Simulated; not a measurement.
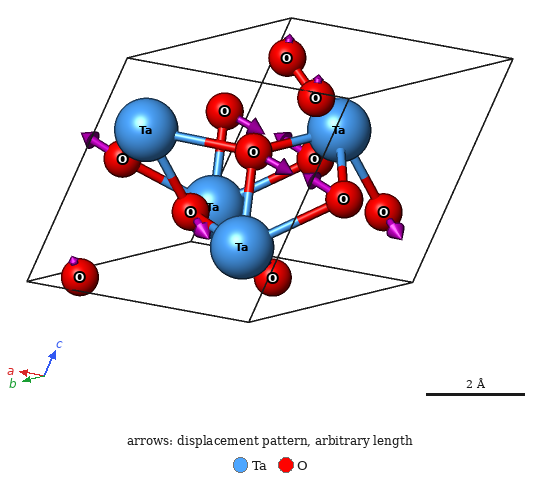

Phonons of solid Ta2O5, at the zone centre. The optical levels lie at 21i, 118, 209, 230, 262, 290, 343, 405, 416, 468, 514, 543, 559, 580, 701, 726, 754, 779 cm⁻¹. One mode is drawn. The purple arrows are the displacements of the atoms (eigenvector over the root of the mass), of arbitrary overall length and sign. Style: ball-and-stick. Shown: the conventional cell (2 times the calculation's cell), from a free direction. Lengths and directions refer to the drawn axes.

Level of theory: DFT r2SCAN, scalar-relativistic, plane waves, PAW. Settings: plane-wave cutoff 500 eV; k-point mesh 6 × 6 × 6; occupations gaussian; smearing width 0.05 eV; no spin polarisation.

Frequencies are those without the non-analytic (LO–TO) term.

**To which level does it belong?**

The level at 701 cm⁻¹. This is the B mode, optical level 15 of 18, counted from below (1 lower level is imaginary, so the structure is unstable), infrared- and Raman-active by symmetry. The Ta atoms hardly move; the kinetic energy is shared as O 99 %, Ta 1 %.

Time and hardware: the r2SCAN phonon run behind this took 5.9 min of wall time on 2 threads of Intel Xeon 6975P-C (Granite Rapids), with a peak memory of 0.89 GiB. The host was shared with other jobs. The program was a development build.
